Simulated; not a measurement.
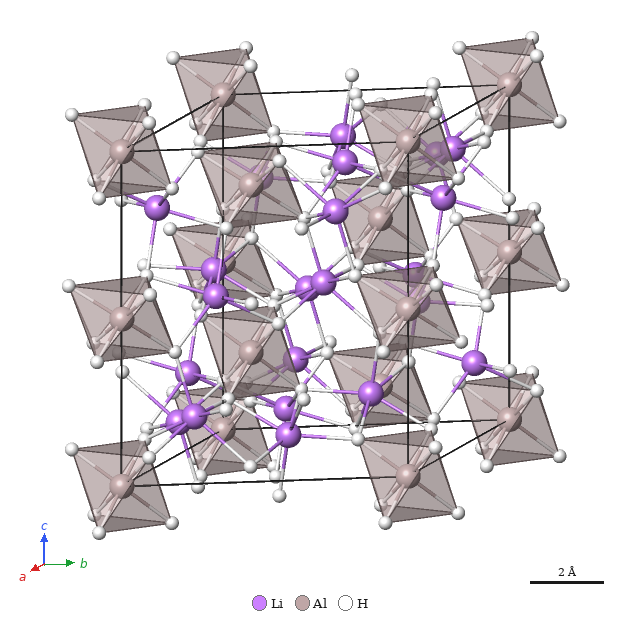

Drawn in the polyhedral manner and seen slightly off an axis. Atoms at the boundary of the conventional unit cell (the box) are drawn once for each face, edge or corner they touch. Some atoms of the next cells are drawn as well.

Li3AlH6, space group R-3 (No. 148), a = 7.984 Å, b = 7.984 Å, c = 9.412 Å, α = 90.00°, β = 90.00°, γ = 120.00°. The initial geometry was a structure listed in the Materials Project. Earlier steps of the study, as a rule a relaxation of our own, may have changed the cell and positions, so they can lie some per cent off the listed ones. It went into a calculation with the program.

This one geometry was computed with an electronic-structure code (DFT, plane waves, PAW) at four levels of theory: PBE, r2SCAN, PBE0 and HSE06. It was relaxed beforehand with r2SCAN.

### How does the band gap change with the level of theory?

PBE: a gap of 3.66 eV, indirect; r2SCAN: a gap of 4.19 eV, indirect; HSE06: a gap of 4.68 eV, indirect; PBE0: a gap of 5.39 eV, indirect.

### Collect the results in a table.

| level | cutoff (eV) | k-mesh of the run's cell | gap (eV) | pressure (GPa) |
| --- | --- | --- | --- | --- |
| PBE | 420 | 6×6×6 | 3.66 | 0.8 |
| r2SCAN | 500 | 6×6×6 | 4.19 | 0.0 |
| PBE0 | 420 | 4×4×4 | 5.39 | 0.0 |
| HSE06 | 420 | 4×4×4 | 4.68 | -0.1 |

Gaps are taken on the k-mesh, the band path or extra points of each run.

Wall-clock times with 20 atoms in the input: PBE band structure, 14 s; r2SCAN single point, 16 s; PBE0 single point, 58 s; HSE06 single point, 63 s. They ran on one NVIDIA H100 GPU, with 2 threads of AMD EPYC 7R13 (Zen 3). Each time covers all that its run computed. The hosts were shared with other jobs. The program was a development build.
